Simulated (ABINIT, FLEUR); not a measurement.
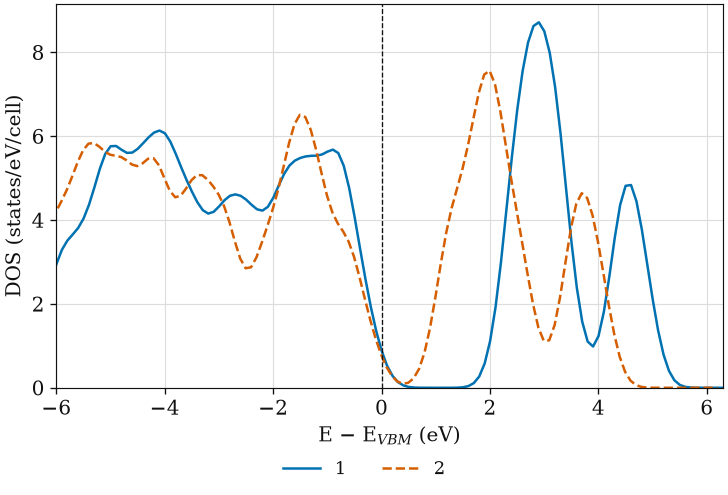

Total densities of states of MnO₂, space group P6_3/mmc, 6 atoms in the cell (a = 2.855 Å, c = 10.222 Å (hexagonal axes)), by two methods on the same cell. The DOS curves are built from the levels of the k mesh with Gaussians 0.55 eV wide, which also blur the band edges; ripples of that width can come from the mesh. Each is counted from its own valence-band top.

Question: Which curve is which? The methods: r2SCAN (FLEUR), PBEsol (ABINIT).

Answer: 1 is r2SCAN (FLEUR); 2 is PBEsol (ABINIT). r2SCAN (FLEUR) gives a gap of 2.01 eV and PBEsol (ABINIT) gives a gap of 0.78 eV.

Settings. r2SCAN (FLEUR): all-electron, collinear spin, ferromagnetic start, no spin-orbit coupling, 11×11×3 k mesh, Fermi-Dirac smearing of 0.05 eV (FLEUR). PBEsol (ABINIT): JTH PAW PBE v2.0, collinear spin, ferromagnetic start, no spin-orbit coupling, 9×9×3 k mesh, 707 eV cutoff, Fermi-Dirac smearing of 0.05 eV (ABINIT 10.8.3 (patched build)).

Gaps are the smallest over all k points computed. The two runs differ in program as well. The run ends ferromagnetic, with 6.00 μB a cell. The magnetic state is the one that this start led to; another may lie lower. LDA, GGA and most meta-GGA functionals understate gaps. Most measured crystals of this composition in the Crystallography Open Database have another space group (No. 136). r2SCAN (FLEUR): the meta-GGA is that of a development version, with a GGA for the radial functions and cores and without core tails. PBEsol (ABINIT): the PAW data sets were made with another functional.

Wall-clock times with 6 atoms in the input: PBEsol band structure in ABINIT, 4 min on 4 MPI ranks of Intel Xeon 6975P-C (Granite Rapids). The hosts were shared with other jobs.
